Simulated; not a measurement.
The structure in question:

Space group P6/mmm (No. 191). a = 2.742 Å, b = 2.742 Å, c = 2.492 Å, α = 90.00°, β = 90.00°, γ = 120.00°
```csv
atom,site,symmetry,x,y,z
Mo,1a,6/mmm,0.0000,0.0000,0.0000
```

Q: What would you see if this were drawn?

A: The element is molybdenum. The structure has P6/mmm (No. 191) symmetry and a primitive hexagonal lattice. Among the common structure types it is simple hexagonal. The cell holds one atom. Counting contacts within bonding distance, the coordination numbers are Mo 8.

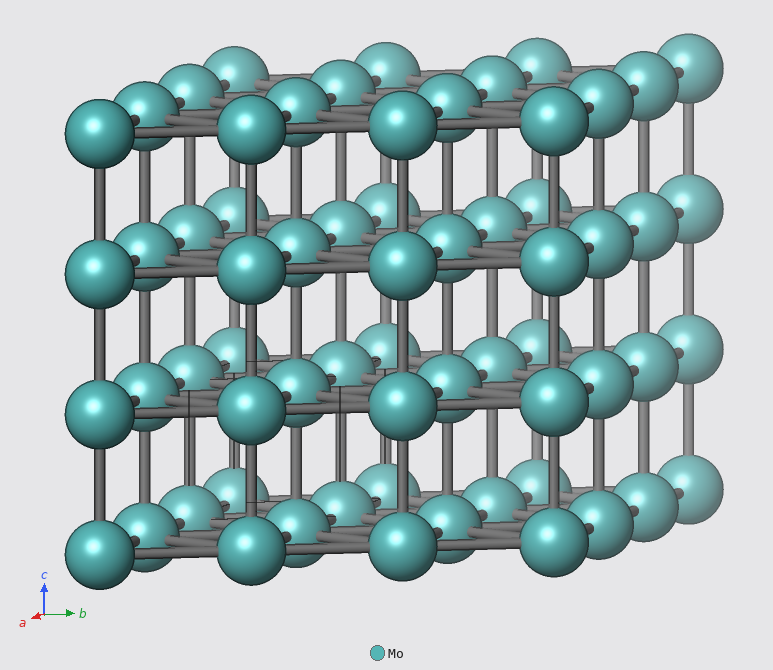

The image is a ball-and-stick drawing of a crystal, viewed slightly off an axis. A block of 3×3×3 cells is shown, with one conventional unit cell in solid outline. Colours: molybdenum teal.

The model was built from a structure listed in the Materials Project. Earlier steps of the study, as a rule a relaxation of our own, may have changed the cell and positions, so they can lie some per cent off the listed ones. It went into a calculation with the program.

Cost: a run of the PBEsol single point behind this (8 atoms in its input) took 83 s (wall time) on one thread of Arm Neoverse V1, with a peak memory of 0.92 GiB. The host was shared with other jobs. The program was a development build.
